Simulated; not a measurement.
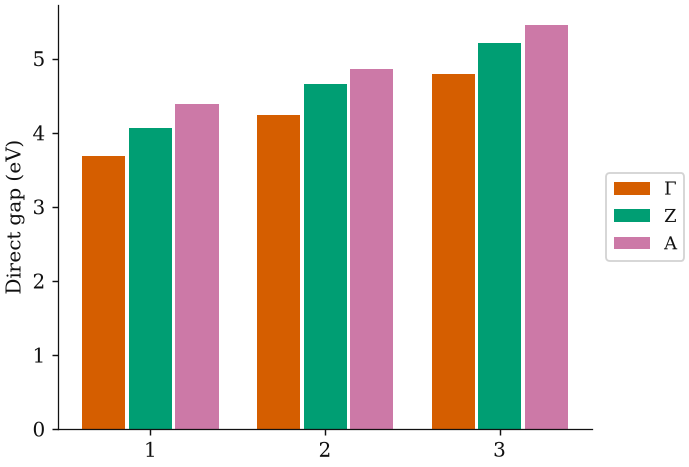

Direct gap at each named k point, by several methods on one cell of LuOI, space group P4/nmm (No. 129), 6 atoms in the cell, relaxed with r2SCAN+rVV10, then under −5.21 % epitaxial xy strain; a = 3.643 Å, c = 9.469 Å (tetragonal axes). All runs are without spin-orbit coupling and carry no moments. Points keep the names that they have in the unstrained cell. The names follow the standardised cell of this lattice; in reduced coordinates of the cell that was run, Z is (0, 0, 0.5) and A is (0.5, 0.5, 0.5). The cell is at 10 GPa in PBE. The smallest gap is indirect or lies off these points.

> Which column is which method? They are HSE06, r2SCAN and PBE.

1 is PBE; 2 is r2SCAN; 3 is HSE06.

```
method  program  Γ (eV)  Z (eV)  A (eV)
   PBE  unnamed    3.68    4.06    4.39
r2SCAN  unnamed    4.24    4.66    4.86
 HSE06  unnamed    4.79    5.21    5.45
```

> Does HSE06 open these direct gaps by one amount over PBE?

The shifts are +1.11 eV at Γ, +1.15 eV at Z and +1.06 eV at A, and at points that aren't plotted +1.08 eV (X), +1.01 eV (R) and +1.08 eV (M): over the named points that both runs hold, a spread of 0.14 eV on a mean of 1.08 eV, so one shift describes them well.

Settings. PBE: built-in PAW set, 6×6×4 k mesh, 420 eV cutoff, Fermi-Dirac smearing of 0.02 eV. r2SCAN: built-in PAW set, 6×6×4 k mesh, 500 eV cutoff, fixed occupations. HSE06: built-in PAW set, 4×4×2 k mesh, 420 eV cutoff, fixed occupations.

Spin-orbit coupling is left out, which matters for Lu and I. LDA, GGA and most meta-GGA functionals understate gaps. PBE and r2SCAN: semilocal functionals put the filled 4f levels of Lu too high. r2SCAN and HSE06: the PAW data sets were made with another functional. HSE06: the k mesh is coarse, so the values aren't converged, least of all with exact exchange. Over all k points computed the smallest gap is 2.90 eV in PBE, 3.33 eV in r2SCAN and 3.81 eV in HSE06, from the valence top at (0, 0.396, 0) in reduced coordinates to the conduction bottom at A. The names follow the standardised cell of this lattice; in reduced coordinates of the cell that was run, X is (0, 0.5, 0), R is (0, 0.5, 0.5) and M is (0.5, 0.5, 0).

Wall time of the runs with 6 atoms in the input: PBE single point, 2.8 s; r2SCAN single point, 5.8 s; HSE06 single point, 49 s. They ran on 4 threads of Intel Xeon 6975P-C (Granite Rapids). Launch command: `dft run input.yaml --threads 4 --pin off --max-ram 4608MiB --backend cpu --events-out ev --progress --plain --runs-dir out`. The times give a sense of scale, and aren't a controlled comparison. The hosts were shared, and the program was a development build.
